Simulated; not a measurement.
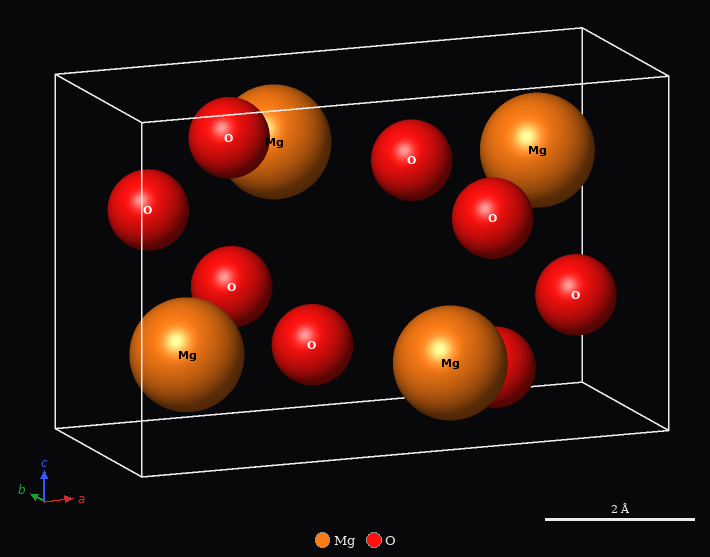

Spheres-only drawing of the structure, looking slightly off an axis. One conventional unit cell is outlined, and atoms on its boundary appear in each equivalent place.

Describe the arrangement of the atoms.

The material is MgO₂. Its lattice is primitive orthorhombic, its space group Pnma (No. 62). In the cell are 4 Mg, 8 O, which makes 4 formula units.

The structure comes from a structure as deposited in the Crystallography Open Database, with elements exchanged, so it need not be a known form of the compound. Earlier steps of the study, as a rule a relaxation of our own, may have changed the cell and positions, so they can lie some per cent off the listed ones. It was run through an electronic-structure code as a DFT input.

Time and hardware: the run behind this (12 atoms in its input, 2 SCF iterations) took 41 s of wall time on 2 threads of Arm Neoverse V1, with a peak memory of 0.54 GiB. The host was shared with other jobs. The program was a development build.
